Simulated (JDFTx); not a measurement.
# Wannier calculation, with input and output: AlAs

System: AlAs (2 atoms in the cell).
Method: Kohn-Sham DFT of a periodic cell, PBE, PseudoDojo-SR-PBE-0.5-standard, no spin polarisation (JDFTx 1.7.0 (patched build)).

The structure derives from an entry of the Crystallography Open Database.

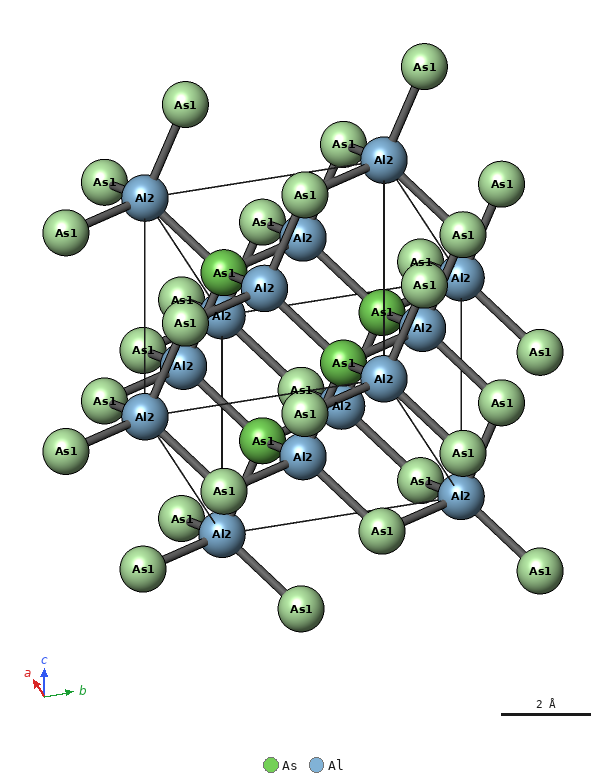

The input geometry (ball-and-stick view of the cell 4 times as large as that of the calculation, set on its symmetry axes, seen at an oblique angle; neighbours outside the cell are drawn fainter; atoms are numbered from 1 in the order of the input). Near neighbours in the crystal (not all of them lie inside the picture): As has 4 Al at 2.45 Å; Al has 4 As at 2.45 Å.

### Results in brief

| quantity | value |
| --- | --- |
| outcome | converged |
| space group (tolerance 0.01 Å) | F-43m (216) |
| hardware | 1 thread of Intel Xeon @ 2.50GHz (Skylake/Cascade Lake), 16 GiB of memory available, shared host |
| wall time | 74 s |
| peak memory | 0.29 GiB |

Points of doubt noted for this run: coarse mesh; may be a local minimum.

### The input
```
lattice \
    0.0000000000     5.3486808231     5.3486808231 \
    5.3486808231     0.0000000000     5.3486808231 \
    5.3486808231     5.3486808231     0.0000000000
coords-type Cartesian
ion As     8.0230212347     8.0230212347     8.0230212347 1
ion Al     0.0000000000     0.0000000000     0.0000000000 1

ion-species pseudo/As.upf
ion-species pseudo/Al.upf
elec-cutoff 42 336
elec-ex-corr gga-PBE
kpoint-folding 5 5 5
elec-smearing Fermi 0.0018374661
elec-n-bands 15
forces-output-coords Cartesian

wannier-initial-state run.$VAR
wannier-dump-name wannier.$VAR
wannier localizationMeasure RealSpace bStart 5 saveWfnsRealSpace no
wannier-minimize nIterations 1000 energyDiffThreshold 1e-6
wannier-center Gaussian 0.7914 0.7725 0.8170 1.2
wannier-center Gaussian 0.5813 0.8288 0.7950 1.2
wannier-center Gaussian 0.7509 0.6292 0.7977 1.2
wannier-center Gaussian 0.8345 0.7848 0.6187 1.2
```

Launch command:
```bash
wannier -c 1 -i wannier.in -o wannier.out
```

### What the program printed
```
*************** JDFTx 1.7.0 (patched build) ***************

Input parsed successfully to the following command list (including defaults):
[... the input with its defaults ...]

---------- Setting up symmetries ----------

Found 48 point-group symmetries of the bravais lattice
Found 24 space-group symmetries with basis
Applied RMS atom displacement 4.33013e-11 bohrs to make symmetries exact.

---------- Initializing the Grid ----------
R =
[            0      5.34868      5.34868  ]
[      5.34868            0      5.34868  ]
[      5.34868      5.34868            0  ]
unit cell volume = 306.034
G =
[  -0.587358   0.587358   0.587358  ]
[   0.587358  -0.587358   0.587358  ]
[   0.587358   0.587358  -0.587358  ]
Minimum fftbox size, Smin = [  64  64  64  ]
Chosen fftbox size, S = [  64  64  64  ]

---------- Initializing tighter grid for wavefunction operations ----------
R =
[            0      5.34868      5.34868  ]
[      5.34868            0      5.34868  ]
[      5.34868      5.34868            0  ]
unit cell volume = 306.034
G =
[  -0.587358   0.587358   0.587358  ]
[   0.587358  -0.587358   0.587358  ]
[   0.587358   0.587358  -0.587358  ]
Minimum fftbox size, Smin = [  48  48  48  ]
Chosen fftbox size, S = [  48  48  48  ]

---------- Exchange Correlation functional ----------
Initalized PBE GGA exchange.
Initalized PBE GGA correlation.

---------- Setting up pseudopotentials ----------
Width of ionic core gaussian charges (only for fluid interactions / plotting) set to 0

Reading pseudopotential file 'pseudo/As.upf':
  'As' pseudopotential, 'PBE' functional
  Generated using ONCVPSP code by D. R. Hamann
  15 valence electrons, 3 orbitals, 6 projectors, 1001 radial grid points, with lMax = 2
    3D    l: 2   occupation: 10.0   eigenvalue: -1.493697
    4S    l: 0   occupation:  2.0   eigenvalue: -0.532653
    4P    l: 1   occupation:  3.0   eigenvalue: -0.190913
  Core radius for overlap checks: 1.74 bohrs.

Reading pseudopotential file 'pseudo/Al.upf':
  'Al' pseudopotential, 'PBE' functional
  Generated using ONCVPSP code by D. R. Hamann
  3 valence electrons, 2 orbitals, 6 projectors, 1001 radial grid points, with lMax = 2
    3S    l: 0   occupation:  2.0   eigenvalue: -0.284914
    3P    l: 1   occupation:  1.0   eigenvalue: -0.099668
  Core radius for overlap checks: 1.74 bohrs.

Initialized 2 species with 2 total atoms.

Folded 1 k-points by 5x5x5 to 125 k-points.

---------- Setting up k-points, bands, fillings ----------
Adding inversion symmetry to k-mesh for non-inversion-symmetric unit cell.
Reduced to 10 k-points under symmetry.
Computing the number of bands and number of electrons
Reading initial fillings from 'run.fillings'.
nElectrons:  18.000000   nBands: 15   nStates: 10

----- Setting up reduced wavefunction bases (one per k-point) -----
average nbasis = 3978.488 , ideal nbasis = 3978.671

---------- Setting up ewald sum ----------
Optimum gaussian width for ewald sums = 2.429278 bohr.
Real space sum over 1331 unit cells with max indices [  5  5  5  ]
Reciprocal space sum over 2197 terms with max indices [  6  6  6  ]

---------- Allocating electronic variables ----------
Reading eigenvalues from 'run.eigenvals'.
Initializing wave functions:  reading from 'run.wfns'

----- Initializing Supercell corresponding to k-point mesh -----
Lattice vector linear combinations in supercell:
[   5   0   0  ]
[   0   5   0  ]
[   0   0   5  ]
Supercell lattice vectors:
[  0  26.7434  26.7434  ]
[  26.7434  0  26.7434  ]
[  26.7434  26.7434  0  ]

---------- Initializing Wannier Function solver ----------

---------- Initializing supercell grid for Wannier functions ----------
R =
[            0      26.7434      26.7434  ]
[      26.7434            0      26.7434  ]
[      26.7434      26.7434            0  ]
unit cell volume = 38254.3
G =
[  -0.117472   0.117472   0.117472  ]
[   0.117472  -0.117472   0.117472  ]
[   0.117472   0.117472  -0.117472  ]
Minimum fftbox size, Smin = [  112  112  112  ]
Chosen fftbox size, S = [  112  112  112  ]
Constructing Wigner-Seitz cell: 12 faces (12 quadrilaterals, 0 hexagons)
nbasis = 5029 for k = [   0.000   0.000   0.000  ]
nbasis = 497311 for k = [   0.000   0.000   0.000  ]

WannierMinimize: Iter:   0  Omega:  8.487692629889651e+01  |grad|_K:  8.492e+00
WannierMinimize: Iter:   1  Omega:  7.007642230677995e+01  |grad|_K:  6.013e+00  alpha:  3.969e-01  linmin: -1.666e-02
WannierMinimize: Iter:   2  Omega:  6.244677800705229e+01  |grad|_K:  4.606e+00  alpha:  1.000e+00  linmin: -5.845e-01
WannierMinimize: Iter:   3  Omega:  5.153309850310010e+01  |grad|_K:  5.008e+00  alpha:  1.000e+00  linmin: -9.255e-03
WannierMinimize: Iter:   4  Omega:  5.067388745639365e+01  |grad|_K:  8.063e+00  alpha:  1.000e+00  linmin:  3.525e-01
WannierMinimize: Iter:   5  Omega:  4.472941861509598e+01  |grad|_K:  3.074e+00  alpha:  1.000e+00  linmin: -2.748e-01
WannierMinimize: Iter:   6  Omega:  4.264733693819238e+01  |grad|_K:  2.175e+00  alpha:  1.000e+00  linmin: -4.560e-01
WannierMinimize: Iter:   7  Omega:  4.079996186903045e+01  |grad|_K:  2.256e+00  alpha:  1.000e+00  linmin: -2.237e-01
WannierMinimize: Iter:   8  Omega:  3.906407292874757e+01  |grad|_K:  2.784e+00  alpha:  1.000e+00  linmin: -2.969e-03
WannierMinimize: Iter:   9  Omega:  3.893970991606858e+01  |grad|_K:  3.560e+00  alpha:  1.000e+00  linmin:  3.766e-01
[... 36 further cycles ...]
WannierMinimize: Iter:  46  Omega:  2.931181488947671e+01  |grad|_K:  3.317e-03  alpha:  1.000e+00  linmin: -2.157e-01
WannierMinimize: Iter:  47  Omega:  2.931181327594300e+01  |grad|_K:  1.952e-03  alpha:  1.000e+00  linmin: -4.815e-01
WannierMinimize: Iter:  48  Omega:  2.931181215034074e+01  |grad|_K:  2.036e-03  alpha:  1.000e+00  linmin: -3.455e-01
WannierMinimize: Iter:  49  Omega:  2.931181046297434e+01  |grad|_K:  3.203e-03  alpha:  1.000e+00  linmin: -1.077e-01
WannierMinimize: Iter:  50  Omega:  2.931180824323805e+01  |grad|_K:  2.841e-03  alpha:  1.000e+00  linmin: -1.429e-01
WannierMinimize: Iter:  51  Omega:  2.931180561286491e+01  |grad|_K:  2.701e-03  alpha:  1.000e+00  linmin: -1.425e-01
WannierMinimize: Iter:  52  Omega:  2.931180394813928e+01  |grad|_K:  4.336e-03  alpha:  1.000e+00  linmin:  8.956e-02
WannierMinimize: Iter:  53  Omega:  2.931180236049513e+01  |grad|_K:  1.699e-03  alpha:  1.000e+00  linmin: -2.724e-01
WannierMinimize: Iter:  54  Omega:  2.931180194103497e+01  |grad|_K:  1.154e-03  alpha:  1.000e+00  linmin: -4.146e-01
WannierMinimize: Iter:  55  Omega:  2.931180152458428e+01  |grad|_K:  9.764e-04  alpha:  1.000e+00  linmin: -2.315e-01
WannierMinimize: Converged (|Delta Omega|<1.000000e-06 for 2 iters).

Optimum spread:
	Omega:  2.931180152458428e+01
	OmegaI: 2.697902668606934e+01

Centers in cartesian coords:
	[ -1.75019 -1.75034 -1.75016 ] spread: 7.3363 bohr^2
	[ -1.75452 1.7541 1.75411 ] spread: 7.3252 bohr^2
	[ 1.75411 -1.75435 1.75406 ] spread: 7.32517 bohr^2
	[ 1.75404 1.75411 -1.7545 ] spread: 7.32514 bohr^2
Dumping 'wannier.mlwfH' ... done. Relative discarded imaginary part: 3.617718e-03
Done!
```
